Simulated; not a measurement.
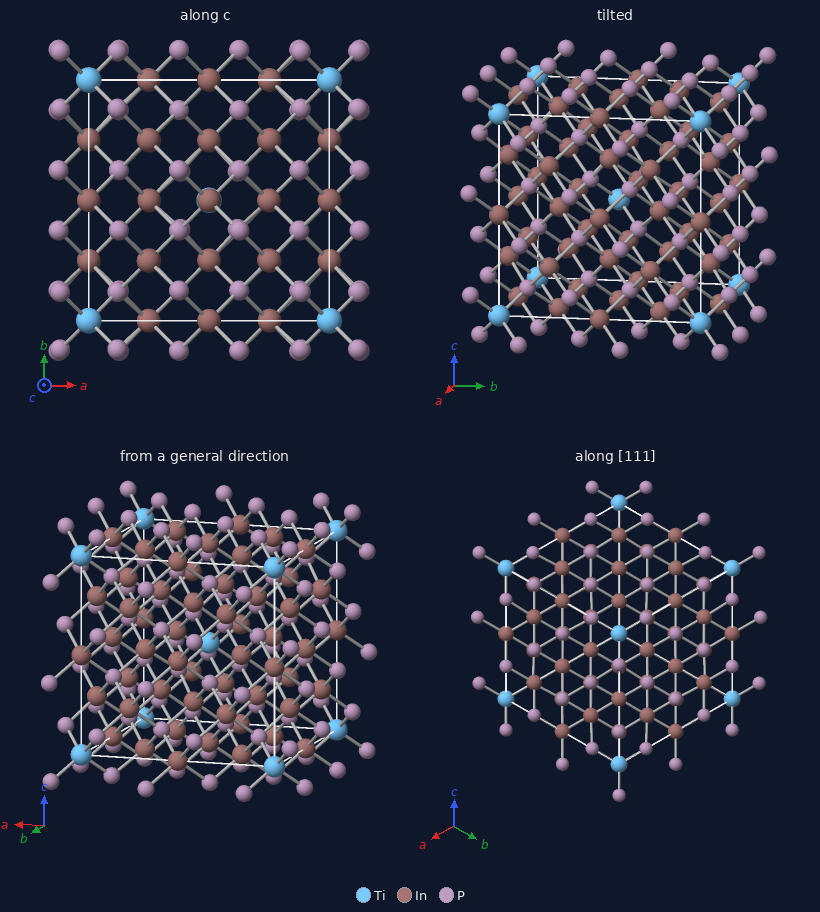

Ball-and-stick representation of a periodic structure, projected along the c axis, slightly off an axis, from a general direction and along [111]. The drawn cell (a repeat of the simulation cell) is outlined; an atom on or near a face, edge or corner is repeated at each equivalent position. A few atoms beyond the faces are included.

Cell parameters: a = 11.920 Å, b = 11.920 Å, c = 11.920 Å, α = 90.00°, β = 90.00°, γ = 90.00°.

The composition is TiIn₁₅P₁₆.

**Give the coordination environment of Ti.**

Each Ti has four P in a tetrahedral arrangement at about 2.5 Å.

**Give the coordination environment of In.**

Each In has four P in a tetrahedral arrangement at about 2.6 Å.

**How far does the bonding extend?**

The bonds build a three-dimensional framework.

The structure was taken from a structure listed in the Materials Project, repeated into a supercell with a point defect put in. The atoms were relaxed in a fixed cell with the program, DFT PBE, scalar-relativistic, plane waves, PAW.

Time and hardware: the PBE relaxation behind this (32 atoms in its input) took 4.8 min on 4 threads of Arm Neoverse V1, with a peak memory of 3.3 GiB. Command: `dft run input.yaml --threads 4 --pin off --max-ram 10240MiB --backend cpu --events-out ev --progress --plain --runs-dir out`. The host was shared, and the program was a development build.
